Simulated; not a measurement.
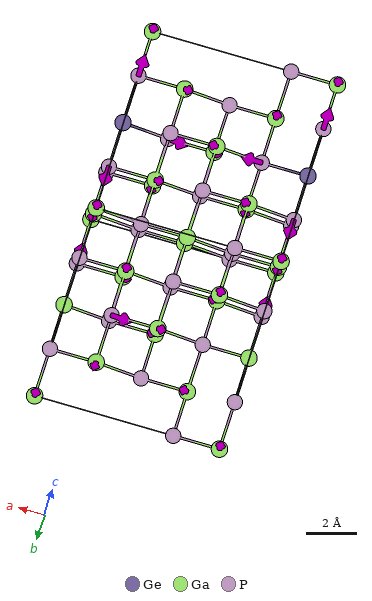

A relaxation of a defect cell of composition Ga$_{15}$GeP$_{16}$. The starting structure is drawn; purple arrows show the displacements, 30 times their true length.

The picture is a ball-and-stick view of the cell of the calculation, seen from a free direction.

Case: Ge on a Ga site (a), charge +0, atoms relaxed at the host's cell.

These are results of DFT PBE, scalar-relativistic, plane waves, PAW, not measurements. (plane-wave cutoff 420 eV; k-point mesh 2 × 2 × 2; occupations gaussian; smearing width 0.01 eV; mesh shifted by (0.5, 0.5, 0.5); collinear spin; atoms relaxed in a fixed cell; force threshold 0.025 eV/Å; at most 45 steps)

> Which element moves most?

Phosphorus: up to 0.037 Å, against 0.016 Å for gallium.

> Describe the change and its energy.

Over 2 geometry steps the energy falls by 29.3 meV per cell of the calculation. Largest force component: 0.15 eV/Å at the start, 0.0076 eV/Å at the end. The largest moves, 0.037 Å, are those of P atoms. Largest moves by element: P 0.037 Å, Ga 0.016 Å. Ge stays in place. The cell doesn't change. Some distances before and after: Ge–P 2.384 → 2.421 Å, Ga–P 2.384 → 2.379 Å. The run took 39 s on 4 threads of Intel(R) Xeon(R) 6975P-C (Granite Rapids), with other jobs on the host, peak memory 2.5 GiB.
